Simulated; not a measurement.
Ta₄S: geometry relaxation (part 2 of 2)

Continued. System: Ta₄S (slab, 5 atoms in the cell). Method: DFT LDA, scalar-relativistic, plane waves, PAW, PAW set soft_1, no spin polarisation; cutoff 420 eV, 8×8×1 k-mesh, Gaussian smearing of 0.1 eV. The structure derives from an entry of the Crystallography Open Database. The input holds or restrains some coordinates.

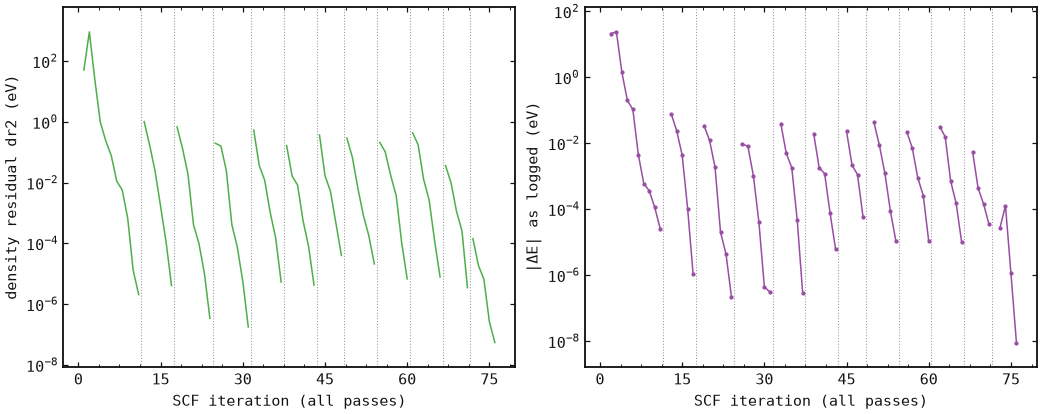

Fig. 1: Convergence of the self-consistent field: density residual dr2 and size of the energy change against the SCF iteration. The dotted lines part the SCF passes of the relaxation: geometry steps, rejected trials and re-solves on a re-selected basis. The 12 passes take 5 to 11 iterations each, 76 in all.

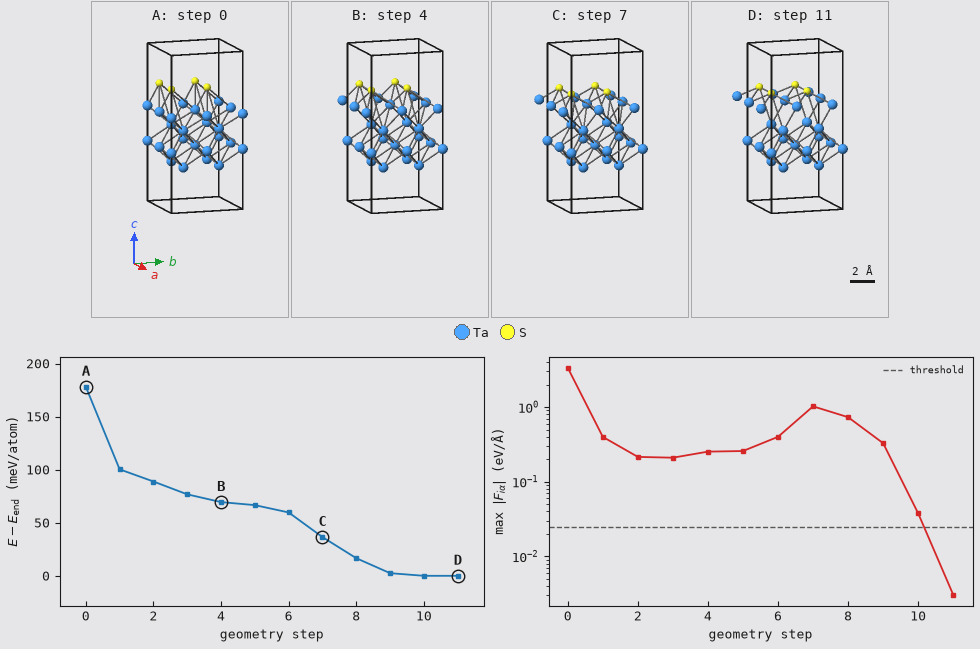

Fig. 2: Frames of the restrained relaxation (ball-and-stick view of the 2 × 2 repeat of the cell, with the vacuum cut short, seen slightly off an axis) above the curves, on which the letters mark them (the first geometry is step 0 here and step 1 in the log).

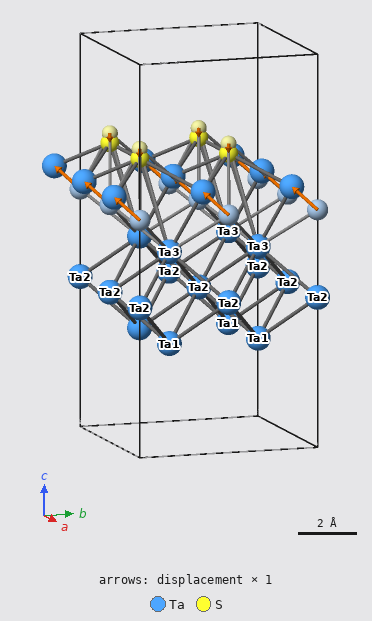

Fig. 3: Start (faint) and end (solid) with the displacements as orange arrows, at true length (ball-and-stick view of the 2 × 2 repeat of the cell, with the vacuum cut short, seen slightly off an axis). The atom that moves furthest is Ta4 (1.24 Å). Largest moves by element: Ta 1.24 Å, S 0.34 Å. The cell stays as it was. Among the contacts that change: Ta4–S5 4.015 → 2.641 Å, Ta3–Ta4 2.733 → 3.972 Å, Ta3–S5 3.713 → 3.394 Å. New near contacts form: Ta4–S5 (4.02 → 2.64 Å). Among the angles that change: Ta4–S5–Ta4 88.7° → 133.3°, S5–Ta4–S5 88.7° → 133.3°, Ta3–S5–Ta4 47.3° → 85.3°. The energy falls by 178 meV per atom in 11 geometry steps. The largest force component left free by the constraints goes from 3.4 to 0.0031 eV/Å. (Atoms are counted from 1 in the order of the input.)

```
SCF converged after 5 iterations
Free energy (F): -39601.042836 eV
Harris-Foulkes:  -39601.042836 eV  (|F-HF|=3.91e-8)
Internal energy: -39601.014946 eV  (E = F + TS)
E sigma→0 (E₀):  -39601.028891 eV
Entropy (-TS):   -0.027891 eV (-5.578 meV/atom)
Fermi energy:    4.510163 eV
Dipole field:    D = -0.025968 V/Å  (p = -0.030693 e·Å, saw-weighted, corrected)
Work function:   Φ+ = 4.7095 eV   Φ− = 4.1845 eV
Levels:          The Fermi level and band energies are counted from a zero that moves with the ramp; work functions are not
--- Per-component energies (eV) ---
  E_band       = -1199.613196
  E_kinetic    = 1678.956660
  E_local      = -38545.182596  (includes V_loc(G=0)·N_el)
  E_nonlocal   = 11.716577
  E_hartree    = 18555.135458
  E_xc         = -1358.787876
  E_vxc        = -1014.772238  (∫ρ·V_xc dr)
  E_paw        = -32807.271003  (= ΣΔE_a)
  E_vpaw       = -439.988976  (= ΣTr[D̂ρ^β])
  E_aug_tail   = 0.000406  (compensation charges beyond the density's cutoff)
  E_efield     = 0.000399  (sawtooth field / dipole correction)
  E_vefield    = -0.612619  (∫n·V_field dr)
  E_ewald      = 12863.227843
  E_core_change = 1.189186  (= ΣΔE_core)
  E_smearing   = -0.027891  (= −TS)
  E_closure    = 0.000000  (closes the sum)
  Σ components = -39601.042836   (vs F -39601.042836, Δ=0.00e0)
--- Forces (eV/Å), atoms counted from 1 ---
  atom   1  Ta     0.15205326     0.15205326     1.87482627
  atom   2  Ta    -0.06599519    -0.06599519    -1.22327228
  atom   3  Ta    -1.30630409    -1.30630409    -0.64883597
  atom   4  Ta    -0.00190672    -0.00190672    -0.00306350
  atom   5  S      1.22217560     1.22217560     0.00058616
  max |Σ_I F_I| component: 2.41e-4 eV/Å
--- Band table (eV; the first three rows and the last of 21) ---
  k-point 0: bands = ["-63.6997", "-63.6063", "-62.9874", "-62.6994", "-30.3333", "-30.2724", "-30.1191", "-30.0675", "-30.0646", "-30.0573", "-29.6206", "-29.5013", "-29.3721", "-29.0510", "-28.9556", "-28.9062", "-10.3800", "-2.7783", "-1.2864", "0.0342", "0.7611", "0.8334", "1.0042", "1.4199", "2.0925", "2.9891", "4.1051", "4.4248", "4.8781", "4.8950", "5.4245", "5.6407", "5.8603", "5.9682", "6.1083"]
  k-point 1: bands = ["-63.6979", "-63.6048", "-62.9841", "-62.7005", "-30.3400", "-30.2754", "-30.1417", "-30.1073", "-30.0703", "-30.0535", "-29.6370", "-29.5198", "-29.3635", "-29.0427", "-28.9787", "-28.9103", "-10.2199", "-2.4802", "-1.1597", "0.1564", "0.3601", "0.8673", "1.1309", "1.3316", "2.4460", "3.0032", "3.8792", "4.4393", "4.6580", "4.8343", "5.0366", "5.3739", "5.8144", "6.1832", "6.6078"]
  k-point 2: bands = ["-63.6934", "-63.6011", "-62.9760", "-62.7036", "-30.3745", "-30.2842", "-30.2117", "-30.1989", "-30.0708", "-30.0246", "-29.6957", "-29.5267", "-29.3581", "-29.0402", "-29.0231", "-28.9159", "-9.8032", "-1.8761", "-1.1996", "-0.2519", "0.4970", "0.8721", "1.1129", "1.9192", "2.9167", "3.4056", "3.5560", "4.0647", "4.1603", "4.5725", "4.9886", "5.4725", "5.7539", "6.0975", "6.5829"]
  k-point 20: bands = ["-63.6780", "-63.5857", "-62.9549", "-62.6984", "-30.4160", "-30.3459", "-30.3456", "-30.2957", "-30.2041", "-30.1712", "-29.7632", "-29.7621", "-29.2733", "-29.2650", "-29.0459", "-28.9920", "-9.0138", "-1.4420", "-1.4201", "0.2473", "0.7404", "0.9097", "2.3381", "2.3566", "2.4725", "2.8822", "3.1017", "4.4355", "4.4370", "5.3527", "6.5543", "6.7731", "7.0443", "7.4045", "8.4269"]
--- Relaxed structure (12 steps of the walk, 12 accepted, 0 SCFs on fresh bases) ---
  F+E_penalty+E_count = -39601.04283629 eV   max|allowed force component| = 3.063e-3 eV/Å
  atoms:
    - { symbol: Ta, position: [0.49999999999999994, 0.49999999999999994, 0.19788857279999997] }
    - { symbol: Ta, position: [0.0, 0.0, 0.2783513061999999] }
    - { symbol: Ta, position: [0.49999999999999994, 0.49999999999999994, 0.35802250629999993] }
    - { symbol: Ta, position: [-0.2170707362971208, -0.2170707362971208, 0.4674482821330378] }
    - { symbol: S, position: [0.24999999999999997, 0.24999999999999997, 0.5159986398601701] }
```

## Trajectory as extended XYZ (Å, eV, eV/Å), 12 frames, from step=1 to step=12
```
5
Lattice="3.2529 0.0000 0.0000 0.0000 3.2529 0.0000 0.0000 0.0000 20.2134" Properties=species:S:1:pos:R:3:forces:R:3 step=1 energy=-39600.15234
Ta    1.6264    1.6264    4.0000    0.0563   0.0563   1.0449
Ta    0.0000    0.0000    5.6264    0.0084   0.0084  -0.9905
Ta    1.6264    1.6264    7.2369   -0.3229  -0.3229  -1.8023
Ta    0.0000    0.0000    8.7134    0.2388   0.2388   3.3536
S     0.8132    0.8132   10.7675    0.0194   0.0194  -1.6065
5
Lattice="3.2529 0.0000 0.0000 0.0000 3.2529 0.0000 0.0000 0.0000 20.2134" Properties=species:S:1:pos:R:3:forces:R:3 step=2 energy=-39600.54125
Ta    1.6264    1.6264    4.0000    0.0999   0.0999   1.2982
Ta    0.0000    0.0000    5.6264   -0.0130  -0.0130  -0.9191
Ta    1.6264    1.6264    7.2369   -0.3764  -0.3764  -0.9639
Ta   -0.0273   -0.0273    8.9042   -0.3715  -0.3715   0.3985
S     0.8132    0.8132   10.7587    0.6610   0.6610   0.1867
5
Lattice="3.2529 0.0000 0.0000 0.0000 3.2529 0.0000 0.0000 0.0000 20.2134" Properties=species:S:1:pos:R:3:forces:R:3 step=3 energy=-39600.59864
Ta    1.6264    1.6264    4.0000    0.0982   0.0982   1.4957
Ta    0.0000    0.0000    5.6264    0.0151   0.0151  -0.9093
Ta    1.6264    1.6264    7.2369   -0.4381  -0.4381  -0.4483
Ta   -0.0890   -0.0890    9.0407   -0.2057  -0.2057   0.0774
S     0.8132    0.8132   10.8601    0.5306   0.5306  -0.2150
5
Lattice="3.2529 0.0000 0.0000 0.0000 3.2529 0.0000 0.0000 0.0000 20.2134" Properties=species:S:1:pos:R:3:forces:R:3 step=4 energy=-39600.65900
Ta    1.6264    1.6264    4.0000    0.1082   0.1082   1.6495
Ta    0.0000    0.0000    5.6264    0.0178   0.0178  -0.9919
Ta    1.6264    1.6264    7.2369   -0.6848  -0.6848  -0.3211
Ta   -0.2031   -0.2031    9.1080   -0.2099  -0.2099  -0.2025
S     0.8132    0.8132   10.8108    0.7687   0.7687  -0.1339
5
Lattice="3.2529 0.0000 0.0000 0.0000 3.2529 0.0000 0.0000 0.0000 20.2134" Properties=species:S:1:pos:R:3:forces:R:3 step=5 energy=-39600.69559
Ta    1.6264    1.6264    4.0000    0.0925   0.0925   1.7447
Ta    0.0000    0.0000    5.6264    0.0200   0.0200  -1.1075
Ta    1.6264    1.6264    7.2369   -1.2430  -1.2430  -0.3662
Ta   -0.3407   -0.3407    9.1212    0.0401   0.0401  -0.0166
S     0.8132    0.8132   10.6875    1.0905   1.0905  -0.2530
5
Lattice="3.2529 0.0000 0.0000 0.0000 3.2529 0.0000 0.0000 0.0000 20.2134" Properties=species:S:1:pos:R:3:forces:R:3 step=6 energy=-39600.70984
Ta    1.6264    1.6264    4.0000    0.0879   0.0879   1.7259
Ta    0.0000    0.0000    5.6264    0.0470   0.0470  -1.0828
Ta    1.6264    1.6264    7.2369   -1.5433  -1.5433  -0.7922
Ta   -0.3685   -0.3685    9.0669   -0.0551  -0.0551   0.2578
S     0.8132    0.8132   10.5737    1.4632   1.4632  -0.1086
5
Lattice="3.2529 0.0000 0.0000 0.0000 3.2529 0.0000 0.0000 0.0000 20.2134" Properties=species:S:1:pos:R:3:forces:R:3 step=7 energy=-39600.74431
Ta    1.6264    1.6264    4.0000    0.0758   0.0758   1.8027
Ta    0.0000    0.0000    5.6264    0.1153   0.1153  -1.0531
Ta    1.6264    1.6264    7.2369   -1.8877  -1.8877  -1.0784
Ta   -0.4379   -0.4379    9.0849   -0.2038  -0.2038   0.3994
S     0.8132    0.8132   10.4707    1.8999   1.8999  -0.0693
5
Lattice="3.2529 0.0000 0.0000 0.0000 3.2529 0.0000 0.0000 0.0000 20.2134" Properties=species:S:1:pos:R:3:forces:R:3 step=8 energy=-39600.86037
Ta    1.6264    1.6264    4.0000    0.0911   0.0911   1.8014
Ta    0.0000    0.0000    5.6264    0.1689   0.1689  -1.0833
Ta    1.6264    1.6264    7.2369   -2.1948  -2.1948  -1.4985
Ta   -0.5640   -0.5640    9.1628   -0.0901  -0.0901   1.0231
S     0.8132    0.8132   10.3471    2.0248   2.0248  -0.2400
5
Lattice="3.2529 0.0000 0.0000 0.0000 3.2529 0.0000 0.0000 0.0000 20.2134" Properties=species:S:1:pos:R:3:forces:R:3 step=9 energy=-39600.95983
Ta    1.6264    1.6264    4.0000    0.1242   0.1242   1.7751
Ta    0.0000    0.0000    5.6264    0.0808   0.0808  -1.1548
Ta    1.6264    1.6264    7.2369   -2.0658  -2.0658  -1.4946
Ta   -0.6398   -0.6398    9.2506   -0.0190  -0.0190   0.7322
S     0.8132    0.8132   10.2723    1.8800   1.8800   0.1438
5
Lattice="3.2529 0.0000 0.0000 0.0000 3.2529 0.0000 0.0000 0.0000 20.2134" Properties=species:S:1:pos:R:3:forces:R:3 step=10 energy=-39601.03029
Ta    1.6264    1.6264    4.0000    0.1569   0.1569   1.8405
Ta    0.0000    0.0000    5.6264   -0.0629  -0.0629  -1.2069
Ta    1.6264    1.6264    7.2369   -1.4370  -1.4370  -0.8648
Ta   -0.7089   -0.7089    9.4169    0.0332   0.0332  -0.0952
S     0.8132    0.8132   10.3445    1.3099   1.3099   0.3281
5
Lattice="3.2529 0.0000 0.0000 0.0000 3.2529 0.0000 0.0000 0.0000 20.2134" Properties=species:S:1:pos:R:3:forces:R:3 step=11 energy=-39601.04269
Ta    1.6264    1.6264    4.0000    0.1513   0.1513   1.8760
Ta    0.0000    0.0000    5.6264   -0.0637  -0.0637  -1.2238
Ta    1.6264    1.6264    7.2369   -1.3081  -1.3081  -0.6437
Ta   -0.7046   -0.7046    9.4480   -0.0022  -0.0022   0.0289
S     0.8132    0.8132   10.4367    1.2228   1.2228  -0.0377
5
Lattice="3.2529 0.0000 0.0000 0.0000 3.2529 0.0000 0.0000 0.0000 20.2134" Properties=species:S:1:pos:R:3:forces:R:3 step=12 energy=-39601.04284
Ta    1.6264    1.6264    4.0000    0.1521   0.1521   1.8748
Ta    0.0000    0.0000    5.6264   -0.0660  -0.0660  -1.2233
Ta    1.6264    1.6264    7.2369   -1.3063  -1.3063  -0.6488
Ta   -0.7061   -0.7061    9.4487   -0.0019  -0.0019  -0.0031
S     0.8132    0.8132   10.4301    1.2222   1.2222   0.0006
```

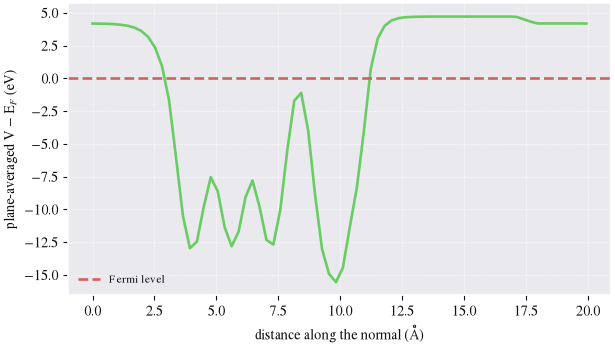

Fig. 4: Plane average of the electrostatic potential energy of an electron across the cell, from the Fermi level. The vacuum level lies 4.71 eV above the Fermi level on the upper side and 4.18 eV on the lower.

This output came from the following input.

## Input
```yaml
crystal:
  lattice:
    - [3.2528501163, 0.0, 0.0]
    - [0.0, 3.2528501163, 0.0]
    - [0.0, 0.0, 20.2133955625]
  atoms:
    - { symbol: Ta, position: [0.5, 0.5, 0.1978885728] }
    - { symbol: Ta, position: [0.0, 0.0, 0.2783513062] }
    - { symbol: Ta, position: [0.5, 0.5, 0.3580225063] }
    - { symbol: Ta, position: [0.0, 0.0, 0.4310703531] }
    - { symbol: S, position: [0.25, 0.25, 0.5326927055] }
basis:
  ecutwfc: 420
kpoints:
  mp_grid: { grid: [8, 8, 1] }
hamiltonian:
  xc: lda
  pseudopotentials: { kind: paw, paw: { folder: soft_1 } }
scf:
  occupations: { method: gaussian, width: 0.1 }
output:
  forces: true
  eigenvalues: true
relax:
  adjacent_minimum: "off"
  f_tol: 0.025
  max_steps: 30
  constraints: [{ sites: [0, 1, 2] }, { sites: [4], fix: xy }]
efield:
  axis: 3
  dipole_correction: true
  ramp_width: 0.04
```

Command:
```bash
dft run input.yaml --threads 1 --pin off --max-ram 3072MiB --backend cpu --events-out ev --progress --plain --runs-dir out
```

## Key numbers

```json
{"quantity": "outcome", "value": "converged under the restraints of the input"}
{"quantity": "electrons treated", "value": "58"}
{"quantity": "free energy", "value": "−39601.0428 eV"}
{"quantity": "work function, top face", "value": "4.71 eV"}
{"quantity": "work function, bottom face", "value": "4.18 eV"}
{"quantity": "Fermi energy", "value": "4.510 eV"}
{"quantity": "gap on the k-point mesh", "value": "none (metallic)"}
{"quantity": "final volume", "value": "213.88 Å³"}
{"quantity": "work function (upper face)", "value": "4.71 eV"}
{"quantity": "largest force (length of the vector) at the end, held atoms and coordinates included", "value": "1.958 eV/Å"}
{"quantity": "hardware", "value": "1 thread of Intel Xeon (Granite Rapids), 32 GiB of memory available, shared host"}
{"quantity": "wall time", "value": "87 s"}
{"quantity": "peak memory", "value": "0.49 GiB"}
```

## Notes

Notes on the run: the PAW datasets were made with another functional. Spin–orbit coupling is left out, which matters for Ta.
